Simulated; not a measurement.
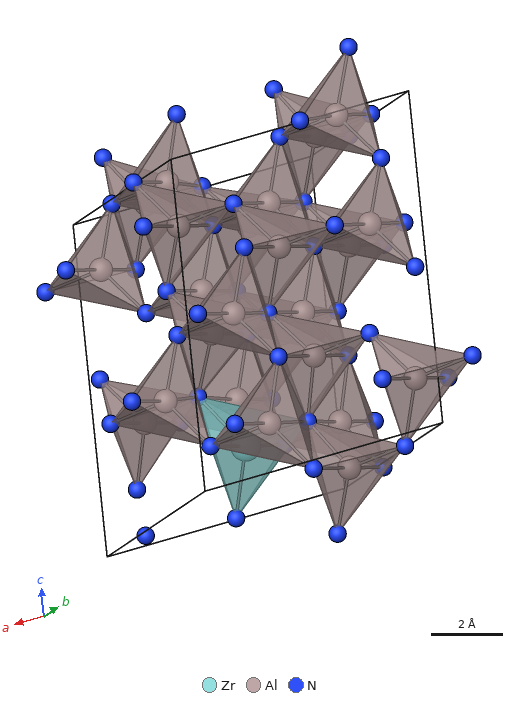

The structure (polyhedral view of the cell of the calculation, seen at an oblique angle; polyhedra are completed across the faces of the cell). An atom can appear more than once, as a periodic image.

Single-point calculation, with input and output: ZrAl23N24 (part 1 of 2)

System: ZrAl23N24 (defect cell, 48 atoms in the cell).
Method: DFT PBE, scalar-relativistic, plane waves, PAW, spin-polarised.

The structure derives from a Materials Project entry.

### Output
```
Warning: the band count 119 (scf.n_extra_bands) hosts the net moment |M| = 0.2900 μB (N_el = 201) but caps the reachable moment at 2·n_bands − N_el = 37.0000 μB, below the 149 bands that the automatic rule leaves for it — a moment growing past the seed, or the majority channel's smearing tail, pins there with fewer empty majority states than that count leaves; raise or omit scf.n_extra_bands unless the cap is intended
Warning: checkpoint.read: spin seed differs: saved 0c5e0201af72…, current 0f68388dc2eb…; the loaded state replaces the seed-built initial guess (but the starting_ns of a DFT+U solve that opens without the state's occupation matrices), so the run may converge into the producing seed's basin, or, where the symmetry group that follows from this deck's starting moments and starting_ns does not hold the saved magnetisation, lose that magnetisation at its first build. Where atoms have moved since the state was saved, this difference can also decide whether moments are moved with them. A self-consistent run of this deck without the state starts from its starting moments and, under a DFT+U term, its starting_ns
scf.n_extra_bands = 18 over 101 filled bands (N_el = 201.0): the run solves 119 bands
Engine: dft, aarch64-unknown-linux-gnu
Pseudopotentials: kind: paw
Pseudopotential: Zr, paw, valence charge 12, recommended cutoff 420 eV (normal), Zr.paw
Pseudopotential: Al, paw, valence charge 3, recommended cutoff 420 eV (normal), Al.paw
Pseudopotential: N, paw, valence charge 5, recommended cutoff 420 eV (normal), N.paw
Functional definition: PBE
  parameter kappa = 0.804
  parameter beta = 0.06672455060314922
  exchange = pbe_x(kappa = kappa, mu = beta*pi^2/3)
  correlation = pbe_c(beta = beta)
Crystal: 48 atoms, lattice volume = 477.402 Å³
Basis set: ecut = 420 eV, 9295 PW (Γ), exchange–correlation on 96×96×150 points (8 copies of the dense FFT grid, shifted against one another)
Bands: 119, of which v1, the nominal top of the filled ones, is band 101 counted from 1 (100 counted from 0)
Symmetry: 1 space group operations
Space group: P1 (ITA 1), of the structure as read, at distance tolerance 7.8e-5 Å
Magnetic group: BNS 1.1 (UNI 1), of the structure as read, at distance tolerance 7.8e-5 Å
k-points: 8
Non-local potential: Zr, projectors of the file, l = 0: 3, l = 1: 2, l = 2: 2, l = 3: 2
Non-local potential: Al, projectors of the file, l = 0: 2, l = 1: 2, l = 2: 1
Non-local potential: N, projectors of the file, l = 0: 2, l = 1: 2, l = 2: 1
PAW form: soft (Blöchl's): semilocal exchange-correlation on the pseudo side does not see the compensation charge
PAW one-centre angular grid: Zr, 590 points (default); XC on 64 Gauss nodes
PAW one-centre angular grid: Al, 110 points (default); XC on 64 Gauss nodes
PAW one-centre angular grid: N, 110 points (default); XC on 64 Gauss nodes
Initial density: read from a saved state, or passed on in memory by an earlier SCF of this step, an earlier step, the calling program or the single point that the run made first
Stability of the state it starts from, as read at its close in the collinear treatment: not read negative (Ritz values of 1 − χ₀K, real part plus size of imaginary part, from 0.97 to 1.0, by its mixing steps under no symmetry); its run was given moments
Starting moments: Σ|m| = 0.29 μB on 4 of 48 sites; this step starts from the density that it was given
Initial wavefunctions: pseudopotential atomic-orbital guess
Functional: x = pbe(κ = 0.804, μ = 0.2195149727645171), c = pbe(β = 0.06672455060314922)
iter 1 solved again at ethr=4.09e-8 eV; its pass at ethr=3.10e-3 eV (dr2=8.22e-5 eV) is discarded
SCF iter   1: F=—  HF=-25820.540634 eV  |F-HF|=—  |Δ(HF+E_count)|=         —  Δρ=4.81e-7 (↑4.81e-7 ↓4.19e-7)  dr2=3.83e-9  dr2_m=1.04e-10  M=0.994 μB ∫|m|=1.046 μB  β_m=0.30  ethr=4.09e-8  ⟨swp⟩=4.2  Hψ=15316  notcnv=0
eigensolver tolerance schedule: the retry pair's looser diagonalisation over-reported the residual by 21443.65 of it (diagonalisation noise at 0.39 of the residual, at the tolerance the schedule requests for it); recorded, not acted on — ethr = c·dr2/N_el stays at c = 1.0e-1
preconditioner: auto → Kerker (q_TF=auto, 2.362 Å⁻¹)  [metal: Δε(μ)=0.021 eV  Ē_g=11.396 eV  σ=0.050 eV  W_gap=0.23  n_scr=104 (ndim 8)  ℏωp=23.6 eV  f_vac=0.000  D(μ)=3.49/eV (n_scr^D=12)]
spin=Collinear: Kerker preconditioning applied to the charge; magnetization (m = ρ↑ − ρ↓) channel mixes plain (no charge-response kernel on spin).
SCF iter   2: F=-25820.540634 eV  HF=-25820.540634 eV  |F-HF|=7.09e-10  |Δ(HF+E_count)|=   5.19e-7  Δρ=2.77e-7 (↑2.77e-7 ↓2.40e-7)  dr2=1.25e-9  dr2_m=4.18e-11  M=0.994 μB ∫|m|=1.046 μB  ethr=1.91e-12  ⟨swp⟩=10.9  Hψ=7698  notcnv=0
SCF 1 converged in 2 iterations: F = -25820.540634 eV  dr2 = 1.25e-9
  greatest PAW one-centre occupation: 0.996 electrons in one spin orbital (limit 2), on the Zr atom at site 0 (counted from 0), in its partial waves of l = 0
SCF converged after 2 iterations
Magnetization: 0.9944 μB (100.9972 up, 100.0028 down)
Absolute magnetization: 1.0484 μB (∫|ρ↑−ρ↓|, with the PAW one-centre terms)
Spin contamination: 0.0036 ħ² per cell (⟨S²⟩ above its minimum at these occupations)
Per-site moments (μB) at R_I (Å): [(0.2435200441687048, 0.851652224653418), (0.00101173711448829, 0.8031277884163095), (0.0003173368545807318, 0.7716580689959186), (0.000317210862420628, 0.77273171151517), (0.00044321049773323774, 0.7782650117773013), (0.000385454159184875, 0.7676184086272145), (0.00018535907575170811, 0.7828742421925537), (0.00018918202476633732, 0.7828584056738079), (0.0004459573568294063, 0.7781448710156228), (0.0003752833151981183, 0.7678409302930574), (0.0003184579656589068, 0.7726466134368944), (0.0003143564854740782, 0.7717768889365155), (0.003258092872445644, 0.7868760015290698), (0.0032974393722344873, 0.7870686630298513), (0.0014070257124261206, 0.7856417051962025), (0.001417329623162353, 0.7856780544323145), (0.0006879487503771553, 0.783601799197211), (0.0006715829720147793, 0.7837481974705789), (0.00032703382342457815, 0.7843856029454235), (0.000324778830910735, 0.7844381747973134), (0.0006938494956014506, 0.7836769430157249), (0.0006755971412311176, 0.7838560339895675), (0.001355158367492907, 0.7855636030251699), (0.0013285176079380304, 0.7853620997227954), (0.016919919044702397, 0.8050956225900084), (0.015799029355770537, 0.8060132757582427), (0.0030797520034195045, 0.7850350687255324), (0.0029439335668099255, 0.784937147043769), (0.0026302109976121474, 0.783601799197211), (0.0025833302110396207, 0.7837481974705789), (0.0008144888752771575, 0.7843856029454235), (0.0008128713728980324, 0.7844381747973134), (0.002532732335491013, 0.7836769430157249), (0.002485756153524832, 0.7838560339895675), (0.0028554201061261743, 0.7849297961535472), (0.002993347976385279, 0.7850117072071932), (0.009929736990768297, 0.7726466134368944), (0.002372397276137631, 0.787950330672573), (0.0028583182445383218, 0.7676184086272145), (0.0025480021390474803, 0.7822189349221521), (0.0009662322120166256, 0.7790812200831453), (0.0007547611520561063, 0.7854390068703444), (0.0008404283948235695, 0.7772363712690835), (0.0008444972306664849, 0.7772921331241317), (0.0009049741771805953, 0.7789894162122095), (0.0008211556668608399, 0.7852317320456612), (0.0023090531622400236, 0.7826496855172755), (0.0016896912449959889, 0.7678409302930574)]
Free energy (F): -25820.540634 eV
Harris-Foulkes:  -25820.540634 eV  (|F-HF|=7.09e-10)
Internal energy: -25820.536274 eV  (E = F + TS)
E sigma→0 (E₀):  -25820.538454 eV
Entropy (-TS):   -0.004360 eV (-0.091 meV/atom)
Fermi energy:    12.581707 eV
--- Per-component energies (eV) ---
  E_band       = 409.497302
  E_kinetic    = 4175.676225
  E_local      = -6106.826282  (includes V_loc(G=0)·N_el)
  E_nonlocal   = 1386.737492
  E_hartree    = 2178.591747
  E_xc         = -2579.688820
  E_vxc        = -2772.825943  (∫ρ·V_xc dr)
  E_paw        = -16765.478233  (= ΣΔE_a)
  E_vpaw       = -630.449096  (= ΣTr[D̂ρ^β])
  E_aug_tail   = 0.002367  (compensation charges beyond the density's cutoff)
  E_ewald      = -8109.550770
  E_smearing   = -0.004360  (= −TS)
  E_closure    = 0.000000  (closes the sum)
  Σ components = -25820.540634   (vs F -25820.540634, Δ=0.00e0)
--- Forces (eV/Å), atoms counted from 1 ---
  atom   1  Zr     0.02431602     0.00823102     0.03915699
  atom   2  Al     0.00076671    -0.00034450    -0.00258932
  atom   3  Al    -0.01123839     0.00467587     0.00127538
  atom   4  Al     0.00752443    -0.00186802    -0.00298145
  atom   5  Al    -0.00414672     0.00718410    -0.00080588
  atom   6  Al     0.00893891     0.00260977     0.00507253
  atom   7  Al    -0.00276813     0.00200345     0.00288255
  atom   8  Al    -0.00300724     0.00273638     0.00254113
  atom   9  Al    -0.00470194     0.00173518    -0.00048102
  atom  10  Al    -0.00502787    -0.00225524     0.00815222
  atom  11  Al     0.00725963    -0.01254551     0.00268620
  atom  12  Al    -0.00578691    -0.00615941    -0.00103184
  atom  13  Al     0.01155309    -0.00185983     0.02005999
  atom  14  Al    -0.01177057     0.00680555    -0.01744511
  atom  15  Al    -0.00272610     0.01093784     0.00471725
  atom  16  Al    -0.00389160    -0.00834577     0.01270120
  atom  17  Al     0.00417988     0.00308176     0.00533868
  atom  18  Al     0.01170964     0.00358971     0.00672619
  atom  19  Al     0.00147949    -0.00240158     0.00555254
  atom  20  Al     0.00338549     0.00215865     0.00420146
  atom  21  Al    -0.00263236    -0.00486073     0.00548797
  atom  22  Al     0.00193121    -0.00997692     0.00603413
  atom  23  Al     0.00444942     0.00836501     0.01370116
  atom  24  Al    -0.01424533    -0.00031830     0.01237457
  atom  25  N      0.00347251     0.00511752     0.00602372
  atom  26  N      0.00804980    -0.00334708     0.00393797
  atom  27  N      0.01447151    -0.00270539    -0.00606793
  atom  28  N     -0.00495200    -0.00021336    -0.00020877
  atom  29  N     -0.00100858     0.00574240    -0.00393717
  atom  30  N     -0.00520436    -0.00144854     0.00081561
  atom  31  N     -0.00831748     0.00440393    -0.00480839
  atom  32  N     -0.00803480     0.00042511    -0.00369569
  atom  33  N     -0.00791227    -0.00239972    -0.00681800
  atom  34  N     -0.00526223     0.00032174     0.00082555
  atom  35  N      0.00217208    -0.00411616    -0.00833365
  atom  36  N      0.00857013    -0.01334670    -0.00220769
  atom  37  N     -0.01831341     0.01665965    -0.01057381
  atom  38  N      0.01292929    -0.00566788    -0.00731948
  atom  39  N     -0.00580286    -0.00801430    -0.02604219
  atom  40  N     -0.01016296     0.00264949    -0.00431099
  atom  41  N      0.00970315    -0.00831083    -0.00240137
  atom  42  N     -0.00470766     0.00840009    -0.00551092
  atom  43  N      0.01497692     0.00042210    -0.00164696
  atom  44  N      0.00626556    -0.00822382    -0.00271411
  atom  45  N      0.01704099    -0.00258173    -0.00338522
  atom  46  N     -0.01068560    -0.00322580    -0.00351123
  atom  47  N     -0.01020941     0.00561702    -0.01121938
  atom  48  N     -0.01262877     0.00066306    -0.03021846
  max |Σ_I F_I| component: 1.02e-6 eV/Å
--- Band table (eV; the first three rows and the last of 16) ---
  k-point 0 ↑: bands = ["-37.8790", "-16.4159", "-16.2787", "-16.2626", "-7.3445", "-6.4756", "-6.4210", "-5.5604", "-5.3307", "-5.3182", "-5.2975", "-5.2888", "-5.2843", "-5.2286", "-5.1956", "-5.0969", "-4.8817", "-4.8764", "-4.8303", "-4.7868", "-4.7325", "-4.6443", "-4.5893", "-4.5838", "-4.3030", "-3.9085", "-3.7740", "-3.7669", "2.0618", "2.1197", "2.1519", "2.4192", "2.6444", "2.8159", "2.8277", "2.9274", "3.2826", "3.3505", "3.3834", "3.3857", "3.4247", "3.4416", "3.4447", "3.5405", "3.6985", "3.7903", "4.2369", "4.3578", "4.4641", "4.6224", "4.7029", "4.7583", "4.8383", "4.8757", "5.0498", "5.0516", "5.5306", "5.5663", "5.6574", "5.6785", "5.7805", "5.8096", "5.8568", "5.8830", "5.9417", "5.9700", "6.0196", "6.0605", "6.0756", "6.0987", "6.1051", "6.1202", "6.1704", "6.3592", "6.4892", "6.5193", "6.5483", "6.7118", "6.9628", "6.9756", "7.0967", "7.4942", "7.5825", "7.6316", "7.6758", "7.6801", "7.7438", "7.7909", "7.8129", "7.8202", "7.8281", "7.8382", "7.8627", "7.8983", "7.8988", "7.9101", "7.9865", "8.0854", "8.1597", "9.4088", "12.2344", "12.5272", "12.5698", "12.8279", "13.1060", "13.7121", "14.2359", "14.2741", "14.4862", "14.5591", "14.5993", "14.8453", "14.8847", "14.8980", "14.9042", "15.0177", "15.0797", "15.1696", "15.3338"]
```

Run time: the run behind this (48 atoms in its input, 2 SCF iterations) needed 29 s (wall time) on 4 threads of Arm Neoverse V1, with a peak memory of 2 GiB. Command: `dft run input.yaml --threads 4 --pin off --max-ram 10240MiB --backend cpu --events-out ev --progress --plain --runs-dir out`. The machine was shared with other jobs. The program was a development build.
